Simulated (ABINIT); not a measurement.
## Run report: MoTe₂, optical-spectrum calculation (part 1 of 2)

MoTe₂ (P6₃/mmc, 6 atoms in the cell), computed with Kohn-Sham DFT of a periodic cell, PBE, PseudoDojo NC SR PBE v0.4.1 standard, no spin polarisation (ABINIT 10.8.3).

The structure derives from an entry of the Crystallography Open Database.

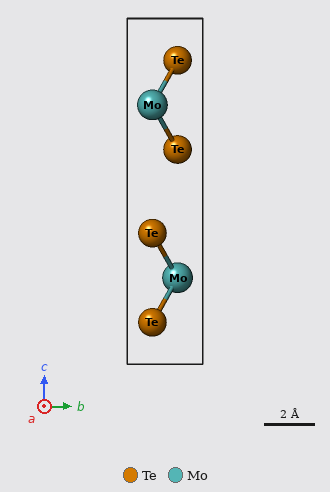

The structure (ball-and-stick view of the cell of the calculation, along the a axis). An atom can appear more than once, as a periodic image. Near neighbours in the periodic cell (some may lie outside the picture): Te has 3 Mo at 2.72 Å; Mo has 6 Te at 2.72 Å.

## Key numbers

```csv
quantity,value
outcome,converged
space group (tolerance 0.01 Å),P6₃/mmc (194)
electrons treated,92
free energy,−15239.5306 eV
Fermi energy,7.969 eV
pressure,3.01 GPa
largest force (length of the vector),0.240 eV/Å
hardware,"4 threads of Intel Xeon (Granite Rapids), 32 GiB of memory available, shared host"
```

## Remarks

Further notes kept with the run: Slow version without MPI-IO support. Processors send data to master.

## Input
```
# Datasets
ndtset 3

# Pseudopotentials
pp_dirpath "./"
pseudos "Te.upf, Mo.upf"

# Structure
acell 6.6484344517 6.6484344517 26.4062769751
rprim
     1.0000000000     0.0000000000     0.0000000000
    -0.5000000000     0.8660254038     0.0000000000
     0.0000000000     0.0000000000     1.0000000000
ntypat 2
znucl 52 42
natom 6
typat 1 1 1 1 2 2
xred
            2/3            1/3   0.3790000000
            1/3            2/3   0.8790000000
            2/3            1/3   0.1210000000
            1/3            2/3   0.6210000000
            2/3            1/3            3/4
            1/3            2/3            1/4

# Plane-wave basis
ecut 35.0

# k points
ngkpt 10 10 2
nshiftk 1
shiftk 0.0 0.0 0.5
istwfk *1

# Exchange and correlation
ixc 11

# Bands and occupations
occopt 1

# SCF cycle
nstep 80
diemac 6.0

# Output
iomode 3
prteig 0
prtebands 0

# Dataset 1: ground state
nband1 46
tolvrs1 1.0e-12
prtden1 1
prtwf1 0
kptopt1 1

# Dataset 2: empty bands at fixed density
iscf2 -2
getden2 1
nband2 56
nbdbuf2 4
tolwfr2 1.0e-12
nstep2 120
prtden2 0
kptopt2 1

# Dataset 3: wave functions and velocity matrix elements in the full zone
optdriver3 8
wfk_task3 "wfk_optics_fullbz"
getwfk3 2
nband3 52
kptopt3 1
prtevk3 1
inclvkb3 2
```

## File optic.abi
```
&FILES
 ddkfile_1 = 'runo_DS3_1_EVK.nc',
 ddkfile_2 = 'runo_DS3_2_EVK.nc',
 ddkfile_3 = 'runo_DS3_3_EVK.nc',
 wfkfile = 'runo_DS3_WFK.nc'
/
&PARAMETERS
 broadening = 0.001837,
 domega = 0.002,
 maxomega = 0.8,
 scissor = 0.000000,
 tolerance = 0.002
/
&COMPUTATIONS
 num_lin_comp = 2,
 lin_comp = 11,33,
 num_nonlin_comp = 0
/
```

Run as:
```bash
mpirun --bind-to none -np 4 abinit run.abi > log 2>&1
optic optic.abi > optic.log 2>&1
```

## The program's output
```
.Version 10.8.3 of ABINIT
 DATASET    1 : space group P6_3/m m c (#194); Bravais hP (primitive hexag.)
================================================================================
 Values of the parameters that define the memory need for DATASET  1.
     intxc =       0    ionmov =       0      iscf =       7    lmnmax =       6
     lnmax =       6     mgfft =     144  mpssoang =       3    mqgrid =    7033
     natom =       6  nloc_mem =       1    nspden =       1   nspinor =       1
    nsppol =       1      nsym =      24    n1xccc =    2501    ntypat =       2
    occopt =       1   xclevel =       2
       mpw =       10028          nfft =      186624          nkpt =          14
================================================================================
================================================================================

 DATASET    2 : space group P6_3/m m c (#194); Bravais hP (primitive hexag.)
================================================================================
 Values of the parameters that define the memory need for DATASET  2.
     intxc =       0    ionmov =       0      iscf =      -2    lmnmax =       6
     lnmax =       6     mgfft =     144  mpssoang =       3    mqgrid =    7033
     natom =       6  nloc_mem =       1    nspden =       1   nspinor =       1
    nsppol =       1      nsym =      24    n1xccc =    2501    ntypat =       2
    occopt =       1   xclevel =       2
       mpw =       10028          nfft =      186624          nkpt =          14
================================================================================
================================================================================

 DATASET    3 : space group P6_3/m m c (#194); Bravais hP (primitive hexag.)
================================================================================
 Values of the parameters that define the memory need for DATASET  3.
     intxc =       0    ionmov =       0      iscf =       7    lmnmax =       6
     lnmax =       6     mgfft =     144  mpssoang =       3    mqgrid =    7033
     natom =       6  nloc_mem =       1    nspden =       1   nspinor =       1
    nsppol =       1      nsym =      24    n1xccc =    2501    ntypat =       2
    occopt =       1   xclevel =       2
       mpw =       10028          nfft =      186624          nkpt =          14
================================================================================
================================================================================

--------------------------------------------------------------------------------
------------- Echo of variables that govern the present computation ------------
--------------------------------------------------------------------------------
 -outvars: echo values of preprocessed input variables --------
            acell      6.6484344517E+00  6.6484344517E+00  2.6406276975E+01 Bohr
              amu      1.27600000E+02  9.59400000E+01
           diemac      6.00000000E+00
             ecut      3.50000000E+01 Hartree
           getden1          0
           getden2          1
           getden3          0
           getwfk1          0
           getwfk2          0
           getwfk3          2
             iscf1          7
             iscf2         -2
             iscf3          7
              ixc          11
           jdtset        1    2    3
         kptrlatt       10    0    0      0   10    0      0    0    2
          kptrlen      5.28125540E+01
            natom           6
            nband1         46
            nband2         56
            nband3         52
           nbdbuf1          0
           nbdbuf2          4
           nbdbuf3          0
           ndtset           3
            ngfft          36      36     144
             nkpt          14
            nstep1         80
            nstep2        120
            nstep3         80
             nsym          24
           ntypat           2
        optdriver1          0
        optdriver2          0
        optdriver3          8
           prtden1          1
           prtden2          0
           prtden3          1
        prtebands           0
           prteig           0
           prtevk1          0
           prtevk2          0
           prtevk3          1
            prtwf1          0
            prtwf2          1
            prtwf3          1
            rprim      1.0000000000E+00  0.0000000000E+00  0.0000000000E+00
                      -5.0000000000E-01  8.6602540380E-01  0.0000000000E+00
                       0.0000000000E+00  0.0000000000E+00  1.0000000000E+00
           shiftk      0.00000000E+00  0.00000000E+00  5.00000000E-01
          spgroup         194
           tolvrs1     1.00000000E-12
           tolvrs2     0.00000000E+00
           tolvrs3     0.00000000E+00
           tolwfr1     0.00000000E+00
           tolwfr2     1.00000000E-12
           tolwfr3     0.00000000E+00
            typat      1  1  1  1  2  2
         wfk_task1          0
         wfk_task2          0
         wfk_task3          7
           xangst      1.7590999988E+00  1.0156168579E+00  5.2959943964E+00
                      -6.5099777377E-17  2.0312337157E+00  1.2282794392E+01
                       1.7590999988E+00  1.0156168579E+00  1.6908055989E+00
                      -6.5099777377E-17  2.0312337157E+00  8.6776055941E+00
                       1.7590999988E+00  1.0156168579E+00  1.0480199993E+01
                      -6.5099777377E-17  2.0312337157E+00  3.4933999976E+00
            xcart      3.3242172258E+00  1.9192377102E+00  1.0007978974E+01
                      -1.2302075010E-16  3.8384754204E+00  2.3211117461E+01
                       3.3242172258E+00  1.9192377102E+00  3.1951595140E+00
                      -1.2302075010E-16  3.8384754204E+00  1.6398298002E+01
                       3.3242172258E+00  1.9192377102E+00  1.9804707731E+01
                      -1.2302075010E-16  3.8384754204E+00  6.6015692438E+00
             xred      6.6666666667E-01  3.3333333333E-01  3.7900000000E-01
                       3.3333333333E-01  6.6666666667E-01  8.7900000000E-01
                       6.6666666667E-01  3.3333333333E-01  1.2100000000E-01
                       3.3333333333E-01  6.6666666667E-01  6.2100000000E-01
                       6.6666666667E-01  3.3333333333E-01  7.5000000000E-01
                       3.3333333333E-01  6.6666666667E-01  2.5000000000E-01
            znucl       52.00000   42.00000

================================================================================

 chkinp: Checking input parameters for consistency, jdtset=   1.

 chkinp: Checking input parameters for consistency, jdtset=   2.

 chkinp: Checking input parameters for consistency, jdtset=   3.

================================================================================
== DATASET  1 ==================================================================

--- !DatasetInfo
iteration_state: {dtset: 1, }
dimensions: {natom: 6, nkpt: 14, mband: 46, nsppol: 1, nspinor: 1, nspden: 1, mpw: 10028, }
cutoff_energies: {ecut:  35.0, pawecutdg:  -1.0, }
electrons: {nelect:   9.20000000E+01, charge:   0.00000000E+00, occopt:   1.00000000E+00, tsmear:   1.00000000E-02, }
meta: {optdriver: 0, ionmov: 0, optcell: 0, iscf: 7, paral_kgb: 0, }
...

 Exchange-correlation functional for the present dataset will be:
  GGA: Perdew-Burke-Ernzerhof functional - ixc=11
  J.P.Perdew, K.Burke, M.Ernzerhof, PRL 77, 3865 (1996)

 Real(R)+Recip(G) space primitive vectors, cartesian coordinates (Bohr,Bohr^-1):
 R(1)=  6.6484345  0.0000000  0.0000000  G(1)=  0.1504113  0.0868400  0.0000000
 R(2)= -3.3242172  5.7577131  0.0000000  G(2)=  0.0000000  0.1736801  0.0000000
 R(3)=  0.0000000  0.0000000 26.4062770  G(3)=  0.0000000  0.0000000  0.0378698
 Unit cell volume ucvol=  1.0108264E+03 bohr^3
 Angles (23,13,12)=  9.00000000E+01  9.00000000E+01  1.20000000E+02 degrees

 getcut: wavevector=  0.0000  0.0000  0.0000  ngfft=  36  36 144
         ecut(hartree)=     35.000   => boxcut(ratio)=   2.03322

--- Pseudopotential description ------------------------------------------------
- pspini: atom type   1  psp file is ./Te.upf
  52.00000  16.00000  171031                  znucl, zion, pspdat
12 -101130 2 -1 1294                          pspcod,pspxc,lmax,lloc,mmax
     nproj     2     2     2

- pspini: atom type   2  psp file is ./Mo.upf
  42.00000  14.00000  171031                  znucl, zion, pspdat
12 -101130 2 -1 1640                          pspcod,pspxc,lmax,lloc,mmax
     nproj     2     2     2

   1.64512445E+04                                ecore*ucvol(ha*bohr**3)
--------------------------------------------------------------------------------

================================================================================

--- !BeginCycle
iteration_state: {dtset: 1, }
solver: {iscf: 7, nstep: 80, nline: 4, wfoptalg: 0, }
tolerances: {tolvrs: 1.00E-12, }
...

     iter   Etot(hartree)      deltaE(h)  residm     vres2
 ETOT  1  -557.87295121232    -5.579E+02 8.729E-01 4.747E+03
 ETOT  2  -553.02550117534     4.847E+00 7.063E-02 8.650E+04
 ETOT  3  -559.45257933749    -6.427E+00 1.353E-02 6.734E+03
 ETOT  4  -560.00010887336    -5.475E-01 3.711E-02 3.393E+02
 ETOT  5  -560.03778258515    -3.767E-02 2.795E-03 2.096E+01
 ETOT  6  -560.03667001903     1.113E-03 1.271E-03 8.707E+01
 ETOT  7  -560.04194264444    -5.273E-03 1.115E-04 2.256E+00
 ETOT  8  -560.04236085745    -4.182E-04 6.224E-05 2.105E-02
 ETOT  9  -560.04238959512    -2.874E-05 1.800E-05 6.821E-02
 ETOT 10  -560.04241074621    -2.115E-05 9.381E-06 1.312E-02
 ETOT 11  -560.04241624758    -5.501E-06 4.052E-06 1.523E-03
 ETOT 12  -560.04241825065    -2.003E-06 1.988E-06 2.898E-06
 ETOT 13  -560.04241897805    -7.274E-07 8.983E-07 1.085E-04
 ETOT 14  -560.04241930059    -3.225E-07 4.360E-07 1.866E-06
 ETOT 15  -560.04241942897    -1.284E-07 2.013E-07 1.007E-05
 ETOT 16  -560.04241948572    -5.675E-08 9.629E-08 7.823E-07
 ETOT 17  -560.04241950939    -2.368E-08 4.492E-08 2.117E-06
 ETOT 18  -560.04241952030    -1.091E-08 2.131E-08 4.258E-07
 ETOT 19  -560.04241952490    -4.607E-09 1.008E-08 7.103E-07
 ETOT 20  -560.04241952708    -2.175E-09 4.712E-09 2.029E-07
 ETOT 21  -560.04241952803    -9.505E-10 2.279E-09 2.435E-07
 ETOT 22  -560.04241952847    -4.418E-10 1.055E-09 5.075E-07
 ETOT 23  -560.04241952867    -1.955E-10 5.180E-10 1.327E-07
 ETOT 24  -560.04241952878    -1.130E-10 2.338E-10 2.108E-08
 ETOT 25  -560.04241952880    -2.331E-11 1.185E-10 2.557E-08
 ETOT 26  -560.04241952883    -2.581E-11 5.275E-11 1.849E-08
 ETOT 27  -560.04241952882     5.002E-12 2.561E-11 1.824E-09
 ETOT 28  -560.04241952884    -1.432E-11 1.218E-11 9.371E-10
 ETOT 29  -560.04241952884     1.137E-13 5.799E-12 1.079E-09
 ETOT 30  -560.04241952886    -2.001E-11 2.796E-12 3.019E-10
 ETOT 31  -560.04241952885     5.684E-12 1.273E-12 9.026E-11
 ETOT 32  -560.04241952886    -5.116E-12 6.352E-13 5.717E-11
 ETOT 33  -560.04241952884     1.444E-11 2.858E-13 6.816E-11
 ETOT 34  -560.04241952884    -1.933E-12 1.469E-13 5.273E-12
 ETOT 35  -560.04241952884     9.436E-12 6.176E-14 4.986E-12
 ETOT 36  -560.04241952884    -8.299E-12 3.316E-14 2.335E-12
 ETOT 37  -560.04241952885    -5.116E-12 1.397E-14 1.439E-12
 ETOT 38  -560.04241952884     7.049E-12 7.435E-15 3.321E-13

 At SCF step   38       vres2   =  3.32E-13 < tolvrs=  1.00E-12 =>converged.

 Cartesian components of stress tensor (hartree/bohr^3)
  sigma(1 1)= -9.43287374E-05  sigma(3 2)=  0.00000000E+00
  sigma(2 2)= -9.43287379E-05  sigma(3 1)=  0.00000000E+00
  sigma(3 3)= -1.18394128E-04  sigma(2 1)=  0.00000000E+00
```
